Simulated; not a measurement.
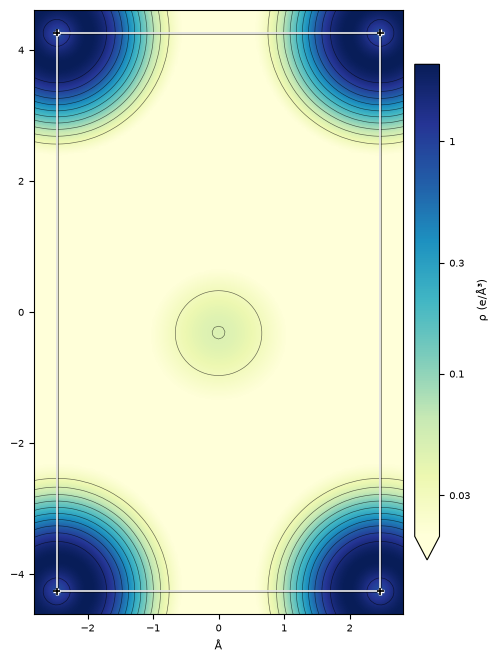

The valence electron density on a plane through atoms (crosses mark nuclei in the plane).

Computed with an electronic-structure code, DFT PBEsol, scalar-relativistic, plane waves, PAW.

Candidates:
A. Rb, a = 8.75 Å, b = 4.94 Å, c = 8.53 Å, α = 90.00°, β = 90.10°, γ = 90.00°. Space group C2/m; a structure from a database of computed crystals, not necessarily the ambient phase; changed on purpose from its base cell (strained and moved within a subgroup).
B. LiScS2, a = 3.61 Å, b = 3.61 Å, c = 17.77 Å, α = 90.00°, β = 90.00°, γ = 120.00°. Space group R-3m; a structure from a database of computed crystals, not necessarily the ambient phase; changed on purpose from its base cell (functional PBEsol, strained and moved within the space group); computed pressure about 3 GPa in this cell.
C. HgTe, a = 6.30 Å, b = 6.30 Å, c = 6.30 Å, α = 90.00°, β = 90.00°, γ = 90.00°. Space group Fm-3m; a structure from a database of computed crystals, not necessarily the ambient phase; changed on purpose from its base cell (strained, and its atoms moved where the space group lets them); computed pressure about −6 GPa in this cell.

Q: Which candidate gave the map?

A: Candidate A: Rb on the (100) plane of the conventional cell, which holds Rb. Rb–Rb (4.94 Å): ρ is about 0.01 e/Å³ halfway.

Time and hardware: 3 timed runs behind this (PBEsol single point; inputs of 2 to 4 atoms) needed 13 to 32 s of wall time each, on one thread (processor not recorded). Launch command: `dft run input.yaml --threads 1 --pin off --max-ram 1331MiB --backend cpu --events-out ev --progress --plain --runs-dir out`. The program was a development build.
